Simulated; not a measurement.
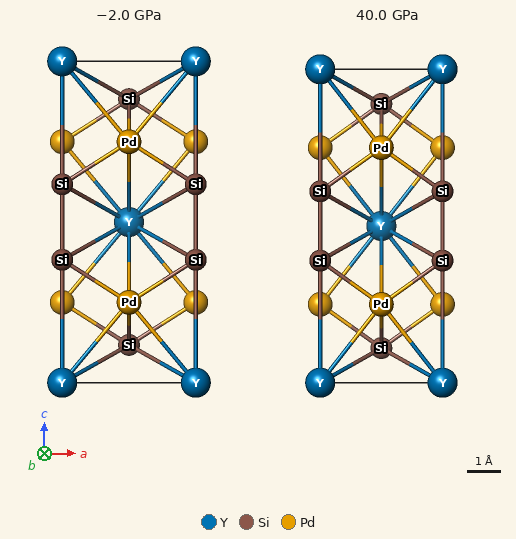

Crystalline YSi₂Pd₂ (set up in I4/mmm), relaxed (cell and atoms) at several target pressures. The picture shows the first and the last member. A ball-and-stick model of the conventional cell (2 times the calculation's cell), seen along the b axis. Lengths and directions refer to the drawn axes.

Computed with an electronic-structure code: DFT PBEsol, scalar-relativistic, plane waves, PAW. Settings: plane-wave cutoff 420 eV; k-point mesh 12 × 12 × 12 at −2.0 to 20.0, 14 × 14 × 14 at 40.0 GPa; occupations gaussian; smearing width 0.1 eV; no spin polarisation; cell and atoms relaxed; force threshold 0.008 eV/Å.

```tsv
pressure (GPa)	volume (Å³/atom)	a (Å)	c (Å)
−2.0	16.874	4.124	9.922
0.0	16.628	4.098	9.901
2.0	?	?	?
5.0	16.094	4.039	9.865
10.0	15.639	3.989	9.828
20.0	14.899	3.907	9.762
40.0	13.808	3.777	9.678
```

Question: One row is withheld. What does the calculation give there?

Answer: Murnaghan's form V = V₀(1 + B′P/B₀)^(−1/B′), with V₀ = 16.628 Å³ from the row at zero pressure, fits the other rows with B₀ = 144 GPa and B′ = 4.11 (largest miss 0.007 Å³). At 2.0 GPa it gives 16.628 × (1 + 4.11 × 2.0/144)^(−1/4.11) = 16.405 Å³ per atom. The calculation gives 16.404 Å³/atom (a = 4.074 Å, c = 9.884 Å). The estimate is 0.001 Å³/atom too high. From the first member to the last: Si–Y 3.141 → 2.877 Å, Pd–Pd 2.916 → 2.671 Å, Si–Si 2.332 → 2.140 Å.

The whole series:

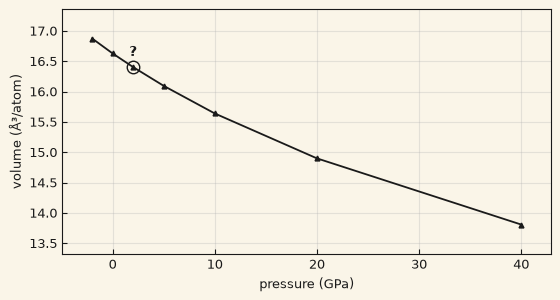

Whether another phase lies lower wasn't checked.

Timing: 7 of the runs behind this (inputs of 5 atoms) took 2 to 3.9 min of wall time each (median 3.7 min), on one thread of Arm Neoverse N1 or Arm Neoverse V2. Among them: PBEsol cell relaxation, 2 min. Launch command: `dft run input.yaml --threads 1 --pin off --max-ram 2560MiB --backend cpu --events-out ev --progress --plain --runs-dir out`. The hosts were shared, so the times are rough. The program was a development build.
